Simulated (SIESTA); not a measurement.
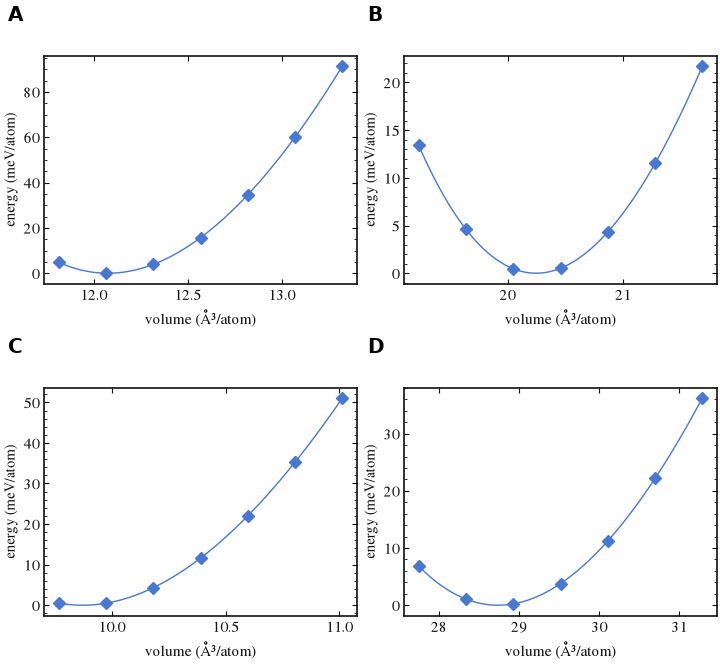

Each panel shows the energy against volume for one of these solids: HfC, Fm-3m (No. 225); MgO₂, R-3m (No. 166); P, Cmce (No. 64); SiTe₂, P-3m1 (No. 164).

Method: DFT in numerical atomic orbitals with pseudopotentials, no spin polarisation; energies at scaled volumes of the given cell, shape and fractions fixed, counted from the fit's minimum, third-order Birch-Murnaghan fit (SIESTA 5.4.2). Level: LDA.

Match the panels to the solids.

Answer. A is HfC (energy from 0.01 meV/atom to 91.39 meV/atom, V0 12.07 Å³/atom, B0 266 GPa); B is P (energy from 0.47 meV/atom to 21.72 meV/atom, V0 20.25 Å³/atom, B0 76.9 GPa); C is MgO₂ (energy from 0.49 meV/atom to 51.06 meV/atom, V0 9.871 Å³/atom, B0 149 GPa); D is SiTe₂ (energy from 0.23 meV/atom to 36.21 meV/atom, V0 28.74 Å³/atom, B0 60.2 GPa).

For HfC, limits of the calculation: mulliken charges of long orbitals; short basis over semicore shells.

For MgO₂, limits of the calculation: mulliken charges of long orbitals; shape and atomic fractions are frozen while scaling, which makes layered, chain and framework solids too stiff.

For P, limits of the calculation: mulliken charges of long orbitals; shape and atomic fractions are frozen while scaling, which makes layered, chain and framework solids too stiff.

For SiTe₂, limits of the calculation: mulliken charges of long orbitals; shape and atomic fractions are frozen while scaling, which makes layered, chain and framework solids too stiff.

Run times: 4 timed runs behind this (LDA equation of state; inputs of 2 to 4 atoms) took 6 to 24 min of wall time each, on one thread of various Arm Neoverse and Intel Xeon processors. The hosts were shared, so the times are rough.
